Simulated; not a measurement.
System: ZrO₂, space group P4_2/nmc (No. 137).

Starting cell:
```xyz
12
Lattice="-3.6211 0.0000 0.0000 0.0000 -3.6211 0.0000 0.0000 0.0000 10.5649" Properties=species:S:1:pos:R:3 pbc="T T T"
Zr   -3.6211    0.0000    8.4329
Zr   -3.6211    0.0000    3.1505
Zr   -1.8105   -1.8105    0.5092
Zr   -1.8105   -1.8105    5.7917
O     0.0000   -1.8105    9.4513
O     0.0000   -1.8105    4.1689
O    -3.6211   -1.8105    1.5276
O    -3.6211   -1.8105    6.8101
O    -1.8105    0.0000   10.0558
O    -1.8105    0.0000    4.7733
O    -1.8105   -3.6211    2.1321
O    -1.8105   -3.6211    7.4145
```

How it was computed, with an electronic-structure code: rigid slide of a crystal across a plane by tilting cell vector c, one fault a cell, unrelaxed, by plane-wave density functional theory with PAW datasets, free energies less that of the undisturbed cell; scalar-relativistic. Level: PBE, no spin polarisation.

- wave cutoff: 420 eV
- k mesh: 6×6×2
- occupations: Gaussian
- smearing width: 0.05 eV
- k shift: (0, 0, 0) (mesh steps)
- start: relaxed
- height of the cut: 0 (fraction of cell vector c)
- slip vector: (1, -1) (multiples of cell vectors a and b)

The points at slip 0.5833, 0.6667, 0.75, 0.8333 and 0.9167 follow from computed ones by symmetry.

What does the calculation give for the fault energy and shear traction against slip? The slip takes the values 0.0000, 0.0833, 0.1667, 0.2500, 0.3333, 0.4167, 0.5000, 0.5833, 0.6667, 0.7500, 0.8333, 0.9167.

The highest fault energy among the points, a lower bound to the barrier to rigid slip along this vector, is 5330 mJ/m² at slip 0.5; no local minimum, hence no metastable fault, shows among the points. The shear traction goes from 0 GPa at slip 0.0000 to −29 GPa at 0.9167, not monotonically, with a high of 50 GPa at 0.1667 and a low of −50 GPa at 0.8333. The spacing at cut is 1.02 Å.

```tsv
slip (fraction of the slip vector)	fault energy (mJ/m²)	shear traction (GPa)
0.0000	0.0	0
0.0833	594.9	29
0.1667	2384.3	50
0.2500	4243.1	30
0.3333	4834.0	2
0.4167	4973.7	8
0.5000	5325.9	0
0.5833	4973.7	-8
0.6667	4834.0	-2
0.7500	4243.1	-30
0.8333	2384.3	-50
0.9167	594.9	-29
```

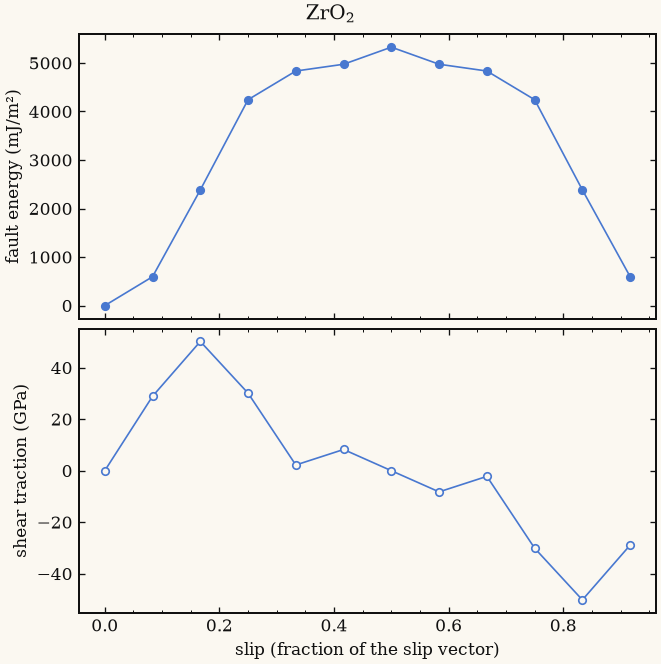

Limits of the calculation: atoms far too close at some points of the scan.

Timing: 7 of the runs behind this (PBE single point; inputs of 12 atoms) took 5.3 to 15 s of wall time each (median 13 s), on 2 threads of Arm Neoverse V2. Launch command: `dft run input.yaml --threads 2 --pin off --max-ram 5120MiB --backend cpu --events-out ev --progress --plain --runs-dir out`. The hosts were shared, and the program was a development build.
